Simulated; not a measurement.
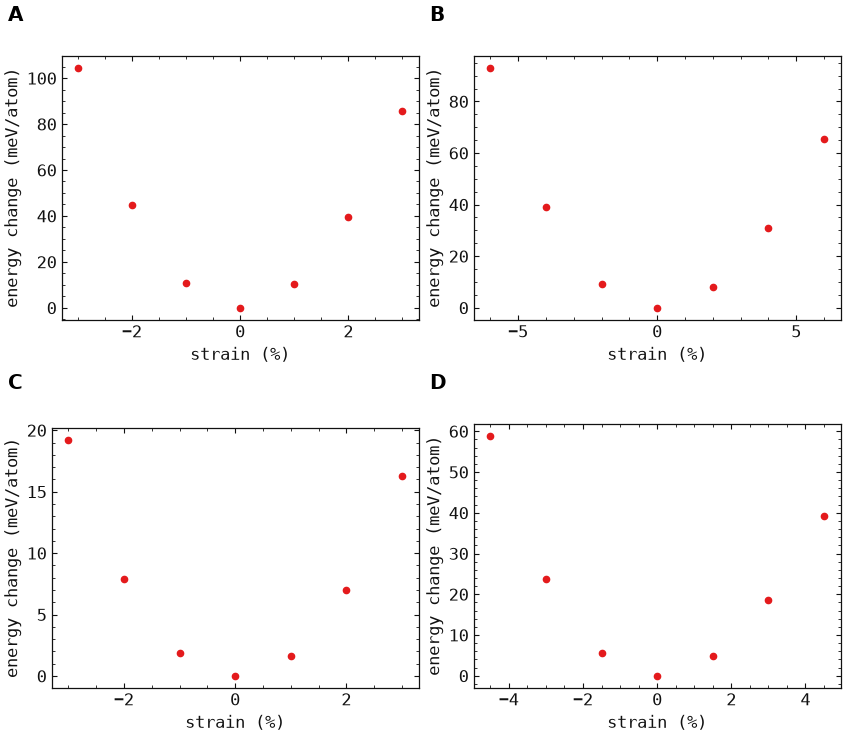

Each panel shows the energy change against strain for one of these solids: SnSe₂, P-3m1 (No. 164), 27.8 Å³/atom, strain kind biaxial ab; Ta₂C, P-3m1 (No. 164), 13.8 Å³/atom, strain kind isotropic; TaN, Fm-3m (No. 225), 10.6 Å³/atom, strain kind clamped c; W, Im-3m (No. 229), 15.9 Å³/atom, strain kind uniaxial a.

Calculation: energy, stress and cell of a relaxed crystal along a series of strains, atoms and what the cell freedom names relaxed within the symmetry; stress is positive in compression; plane waves with PAW datasets, Γ-centred k mesh; energies extrapolated to zero smearing. Level: r2SCAN, no spin polarisation.

Match the panels to the solids.

A is Ta₂C (energy change from 0 meV/atom to 104 meV/atom); B is SnSe₂ (energy change from 0.00 meV/atom to 92.99 meV/atom); C is W (energy change from 0.00 meV/atom to 19.20 meV/atom); D is TaN (energy change from 0.00 meV/atom to 58.86 meV/atom).

For SnSe₂, limits of the calculation: a crossing between the sampled k points may be missed; coarse k mesh.

For TaN, limits of the calculation: given cell holds a small stress on this mesh.

For W, limits of the calculation: given cell holds a small stress on this mesh.

Wall-clock times: r2SCAN single point (10 runs, 2 to 4 atoms), 8.4 to 49 s each; r2SCAN cell relaxation (12 runs, 2 to 3 atoms), 86 s to 2.8 min each; r2SCAN relaxation (6 runs, 3 atoms), 1.7 to 2.6 min each. They ran on one thread of various Arm Neoverse and Intel Xeon processors. The times give a sense of scale, and aren't a controlled comparison. The hosts were shared, and the program was a development build.
